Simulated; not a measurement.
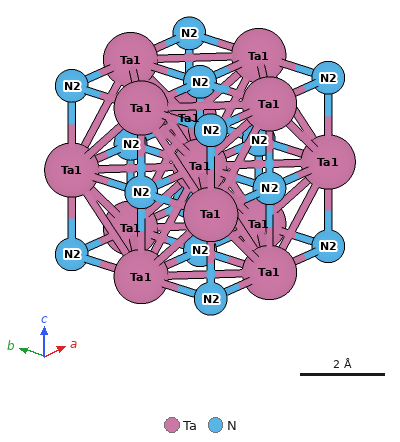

Figure 1. The structure (ball-and-stick view of the cell 4 times as large as that of the calculation, set on its symmetry axes, seen at an oblique angle; atoms are numbered from 1 in the order of the input). An atom can appear more than once, as a periodic image. Near neighbours in the periodic cell (some may lie outside the picture): Ta has 6 N at 2.18 Å and 12 Ta at 3.08 Å; N has 6 Ta at 2.18 Å.

**TaN: a changed input and its effect**

System: TaN (Fm-3m, 2 atoms in the cell).
Method of run A: Kohn-Sham DFT of a periodic cell, PBE, built-in PAW, spin-polarised.

The structure derives from an entry of the Crystallography Open Database. Text and figures count atoms from 1; the logs count them from 0 in places.

Input, run A:
```yaml
crystal:
  lattice:
    - [0.0, 2.17900131, 2.17900131]
    - [2.17900131, 0.0, 2.17900131]
    - [2.17900131, 2.17900131, 0.0]
  atoms:
    - { symbol: Ta, position: [0.5, 0.5, 0.5], spin: 0.5 }
    - { symbol: "N", position: [0.0, 0.0, 0.0] }
hamiltonian:
  xc: pbe
  pseudopotentials: { kind: paw }
magnetization:
  spin_polarized: true
kpoints:
  mp_grid: { grid: [7, 7, 7] }
scf:
  occupations: { method: gaussian, width: 0.05 }
output:
  forces: true
  stress: true
  eigenvalues: true
  write_density: true
  write_potential: true
  elf: true
  volumetric_format: npy
```

Command:
```bash
dft run input.yaml --threads 2 --pin off --max-ram 5632MiB --backend cpu --events-out ev --progress --plain --runs-dir out
```

Hardware: 2 threads of Arm Neoverse V2, 24 GiB of memory available, shared host.

Output, shortened to warnings, some set-up lines, iterations and results (run A):
```
WARN: the starting moments were not kept: the SCF closed with an absolute magnetisation of 1.6e-6 μB, where they sum to 0.5 μB in size (1 site). That is at most 0.1 of that sum. Measured as dr2_m measures the in/out step, that magnetisation stands 5.3e-13 eV from none, at or under the dr2_threshold of 1.0e-7 eV: it is no larger than a step whose dr2_m would equal this threshold. The system may …
Basis set: ecut = 420 eV, 411 PW (Γ), exchange–correlation on 48×48×48 points (8 copies of the dense FFT grid, shifted against one another)
Symmetry: 48 space group operations
k-points: 20 of 343
Initial density: superposition of atomic densities (chi_scale 0.1, normalization cell, long waves kept (reshape's long-wave potential 0.00 eV rms))
[...]
SCF iter   1: F=—  HF=-10318.154899 eV  |F-HF|=—  |Δ(HF+E_count)|=         —  Δρ=3.80e-2 (↑3.80e-2 ↓3.21e-2)  dr2=9.46e-1  dr2_m=3.92e-2  M=0.012 μB ∫|m|=0.040 μB  β_m=0.30  …
SCF iter   2: F=—  HF=-10317.820245 eV  |F-HF|=—  |Δ(HF+E_count)|=   3.35e-1  Δρ=1.88e-2 (↑1.88e-2 ↓1.72e-2)  dr2=6.37e-2  dr2_m=1.90e-2  M=0.013 μB ∫|m|=0.035 μB  β_m=0.34  …
SCF iter   3: F=—  HF=-10317.855468 eV  |F-HF|=—  |Δ(HF+E_count)|=   3.52e-2  Δρ=1.13e-2 (↑1.13e-2 ↓1.11e-2)  dr2=2.36e-2  dr2_m=6.72e-3  M=0.020 μB ∫|m|=0.033 μB  β_m=0.60  …
SCF iter   4: F=—  HF=-10317.902400 eV  |F-HF|=—  |Δ(HF+E_count)|=   4.69e-2  Δρ=1.23e-3 (↑5.96e-4 ↓1.23e-3)  dr2=1.95e-4  dr2_m=1.10e-4  M=0.012 μB ∫|m|=0.015 μB  β_m=0.70  …
SCF iter   5: F=—  HF=-10317.903113 eV  |F-HF|=—  |Δ(HF+E_count)|=   7.13e-4  Δρ=4.18e-4 (↑2.72e-4 ↓4.18e-4)  dr2=1.16e-5  dr2_m=1.95e-5  M=0.005 μB ∫|m|=0.007 μB  β_m=0.85  …
SCF iter   6: F=—  HF=-10317.903135 eV  |F-HF|=—  |Δ(HF+E_count)|=   2.21e-5  Δρ=1.00e-4 (↑1.00e-4 ↓4.65e-5)  dr2=1.64e-6  dr2_m=8.18e-7  M=0.001 μB ∫|m|=0.001 μB  β_m=0.92  …
SCF iter   7: F=—  HF=-10317.903136 eV  |F-HF|=—  |Δ(HF+E_count)|=   1.35e-6  Δρ=2.10e-5 (↑2.08e-5 ↓2.10e-5)  dr2=8.44e-9  dr2_m=8.02e-8  M=0.000 μB ∫|m|=0.000 μB  β_m=0.93  …
SCF iter   8: F=—  HF=-10317.903136 eV  |F-HF|=—  |Δ(HF+E_count)|=   2.48e-8  Δρ=3.10e-6 (↑2.59e-6 ↓3.10e-6)  dr2=1.19e-9  dr2_m=1.29e-9  M=0.000 μB ∫|m|=0.000 μB  β_m=0.96  …
SCF iter   9: F=—  HF=-10317.903136 eV  |F-HF|=—  |Δ(HF+E_count)|=  8.20e-10  Δρ=4.76e-7 (↑4.76e-7 ↓2.76e-7)  dr2=7.07e-11  dr2_m=1.38e-11  M=-0.000 μB ∫|m|=0.000 μB  …
SCF iter  10: F=-10317.903136 eV  HF=-10317.903136 eV  |F-HF|=7.28e-12  |Δ(HF+E_count)|=  1.82e-11  Δρ=1.18e-7 (↑1.18e-7 ↓8.05e-8)  dr2=5.09e-12  dr2_m=6.45e-13  M=0.000 μB …
SCF 1 converged in 10 iterations: F = -10317.903136 eV  dr2 = 5.09e-12
WARN: the starting moments were not kept: the SCF closed with an absolute magnetisation of 1.6e-6 μB, where they sum to 0.5 μB in size (1 site). That is at most 0.1 of that sum. Measured as dr2_m measures the in/out step, that magnetisation stands 5.3e-13 eV from none, at or under the dr2_threshold …
SCF converged after 10 iterations
Magnetization: 0.0000 μB (9.0000 up, 9.0000 down)
Absolute magnetization: 0.0000 μB (∫|ρ↑−ρ↓|, with the PAW one-centre terms)
Spin contamination: 0.0000 ħ² per cell (⟨S²⟩ above its minimum at these occupations)
Per-site moments (μB) at R_I (Å): [(7.132680565047688e-7, 0.898838040375), (1.9343936662444446e-7, 0.898838040375)]
Free energy (F): -10317.903136 eV
Harris-Foulkes:  -10317.903136 eV  (|F-HF|=7.28e-12)
Internal energy: -10317.901237 eV  (E = F + TS)
E sigma→0 (E₀):  -10317.902187 eV
Entropy (-TS):   -0.001899 eV (-0.950 meV/atom)
Fermi energy:    22.348364 eV
--- Per-component energies (eV) ---
  E_band       = -33.891779
  E_kinetic    = 503.394773
  E_local      = -564.316580  (includes V_loc(G=0)·N_el)
  E_nonlocal   = 60.379670
  E_hartree    = 191.704717
  E_xc         = -280.871636
  E_vxc        = -283.642833  (∫ρ·V_xc dr)
  E_paw        = -8524.672903  (= ΣΔE_a)
  E_vpaw       = -133.116498  (= ΣTr[D̂ρ^β])
[...]
```

For run B the input was changed thus:
```diff
-    - { symbol: Ta, position: [0.5, 0.5, 0.5], spin: 0.5 }
+    - { symbol: Ta, position: [0.5, 0.5, 0.5], spin: 0.06 }
-  xc: pbe
+  xc: pbesol
```

What does this change do to the results?

The total energies belong to different methods, so their difference says nothing on which is more stable or more accurate. The pressure goes from 14.35 to 4.26 GPa. The functional changes from PBE to PBEsol. The number of SCF iterations is the same.

Output, shortened to warnings, some set-up lines, iterations and results (run B):
```
WARN: the starting moments were not kept: the SCF closed with an absolute magnetisation of 9.1e-7 μB, where they sum to 0.06 μB in size (1 site). That is at most 0.1 of that sum. Measured as dr2_m measures the in/out step, that magnetisation stands 1.6e-13 eV from none, at or under the dr2_threshold of 1.0e-7 eV: it is no larger than a step whose dr2_m would equal this threshold. The system may …
Basis set: ecut = 420 eV, 411 PW (Γ), exchange–correlation on 48×48×48 points (8 copies of the dense FFT grid, shifted against one another)
Symmetry: 48 space group operations
k-points: 20 of 343
Initial density: superposition of atomic densities (chi_scale 0.1, normalization cell, long waves kept (reshape's long-wave potential 0.00 eV rms))
[...]
SCF iter   1: F=—  HF=-10187.247316 eV  |F-HF|=—  |Δ(HF+E_count)|=         —  Δρ=2.83e-2 (↑2.83e-2 ↓2.74e-2)  dr2=6.80e-1  dr2_m=5.18e-4  M=0.004 μB ∫|m|=0.006 μB  β_m=0.30  …
SCF iter   2: F=—  HF=-10186.998924 eV  |F-HF|=—  |Δ(HF+E_count)|=   2.48e-1  Δρ=1.51e-2 (↑1.51e-2 ↓1.48e-2)  dr2=6.18e-2  dr2_m=2.63e-4  M=0.003 μB ∫|m|=0.005 μB  β_m=0.34  …
SCF iter   3: F=—  HF=-10187.031529 eV  |F-HF|=—  |Δ(HF+E_count)|=   3.26e-2  Δρ=9.05e-3 (↑9.05e-3 ↓9.01e-3)  dr2=2.14e-2  dr2_m=9.87e-5  M=0.003 μB ∫|m|=0.004 μB  β_m=0.59  …
SCF iter   4: F=—  HF=-10187.076130 eV  |F-HF|=—  |Δ(HF+E_count)|=   4.46e-2  Δρ=9.41e-4 (↑8.10e-4 ↓9.41e-4)  dr2=6.48e-4  dr2_m=1.30e-6  M=0.002 μB ∫|m|=0.002 μB  β_m=0.70  …
SCF iter   5: F=—  HF=-10187.077019 eV  |F-HF|=—  |Δ(HF+E_count)|=   8.89e-4  Δρ=1.09e-4 (↑1.09e-4 ↓1.08e-4)  dr2=3.09e-6  dr2_m=2.91e-7  M=0.001 μB ∫|m|=0.001 μB  β_m=0.78  …
SCF iter   6: F=—  HF=-10187.077040 eV  |F-HF|=—  |Δ(HF+E_count)|=   2.10e-5  Δρ=3.86e-5 (↑2.07e-5 ↓3.86e-5)  dr2=6.74e-7  dr2_m=5.22e-8  M=0.000 μB ∫|m|=0.000 μB  β_m=0.89  …
SCF iter   7: F=—  HF=-10187.077040 eV  |F-HF|=—  |Δ(HF+E_count)|=   2.35e-7  Δρ=1.28e-5 (↑1.28e-5 ↓6.75e-6)  dr2=7.20e-8  dr2_m=6.34e-9  M=0.000 μB ∫|m|=0.000 μB  β_m=0.92  …
SCF iter   8: F=—  HF=-10187.077040 eV  |F-HF|=—  |Δ(HF+E_count)|=   4.74e-9  Δρ=4.65e-6 (↑4.65e-6 ↓2.77e-6)  dr2=1.09e-8  dr2_m=8.02e-10  M=0.000 μB ∫|m|=0.000 μB  β_m=0.96  …
SCF iter   9: F=—  HF=-10187.077040 eV  |F-HF|=—  |Δ(HF+E_count)|=  4.91e-11  Δρ=5.87e-7 (↑5.87e-7 ↓4.80e-7)  dr2=2.13e-10  dr2_m=1.51e-11  M=0.000 μB ∫|m|=0.000 μB  β_m=0.98 …
SCF iter  10: F=-10187.077040 eV  HF=-10187.077040 eV  |F-HF|=1.82e-12  |Δ(HF+E_count)|=  2.00e-11  Δρ=4.01e-8 (↑4.01e-8 ↓3.48e-8)  dr2=1.42e-13  dr2_m=2.32e-13  M=0.000 μB …
SCF 1 converged in 10 iterations: F = -10187.077040 eV  dr2 = 1.42e-13
WARN: the starting moments were not kept: the SCF closed with an absolute magnetisation of 9.1e-7 μB, where they sum to 0.06 μB in size (1 site). That is at most 0.1 of that sum. Measured as dr2_m measures the in/out step, that magnetisation stands 1.6e-13 eV from none, at or under the …
SCF converged after 10 iterations
Magnetization: 0.0000 μB (9.0000 up, 9.0000 down)
Absolute magnetization: 0.0000 μB (∫|ρ↑−ρ↓|, with the PAW one-centre terms)
Spin contamination: 0.0000 ħ² per cell (⟨S²⟩ above its minimum at these occupations)
Per-site moments (μB) at R_I (Å): [(3.5461529865881193e-7, 0.898838040375), (1.8958684683722773e-7, 0.898838040375)]
Free energy (F): -10187.077040 eV
Harris-Foulkes:  -10187.077040 eV  (|F-HF|=1.82e-12)
Internal energy: -10187.074691 eV  (E = F + TS)
E sigma→0 (E₀):  -10187.075866 eV
Entropy (-TS):   -0.002350 eV (-1.175 meV/atom)
Fermi energy:    22.163832 eV
--- Per-component energies (eV) ---
  E_band       = -36.401159
  E_kinetic    = 502.457153
  E_local      = -565.948528  (includes V_loc(G=0)·N_el)
  E_nonlocal   = 63.100649
  E_hartree    = 191.021591
  E_xc         = -278.714178
  E_vxc        = -282.758214  (∫ρ·V_xc dr)
  E_paw        = -8395.713835  (= ΣΔE_a)
  E_vpaw       = -135.295644  (= ΣTr[D̂ρ^β])
[...]
```

The two runs side by side:

| quantity | run A | run B |
| --- | --- | --- |
| outcome | converged | converged |
| free energy per atom (eV) | −5158.9516 | −5093.5385 |
| energy per atom, smearing taken to zero (eV) | −5158.9511 | −5093.5379 |
| gap on the mesh (eV) | 0.00 | 0.00 |
| net moment of the cell (μB) | 0.00 | 0.00 |
| absolute moment of the cell (μB) | 0.00 | 0.00 |
| pressure (GPa) | 14.35 | 4.26 |
| largest force (eV/Å) | 0.000 | 0.000 |
| SCF iterations | 10 | 10 |
| irreducible k-points | 20 | 20 |
| plane waves at Γ | 411 | 411 |
| wall time (shared host) | 0.9 s | 0.97 s |

For both runs: Warnings: starting moments were lost or changed. Spin–orbit coupling is left out, which matters for Ta. For run A: The cell is under a pressure of 14.3 GPa at this level, so it is not at its volume of zero pressure.
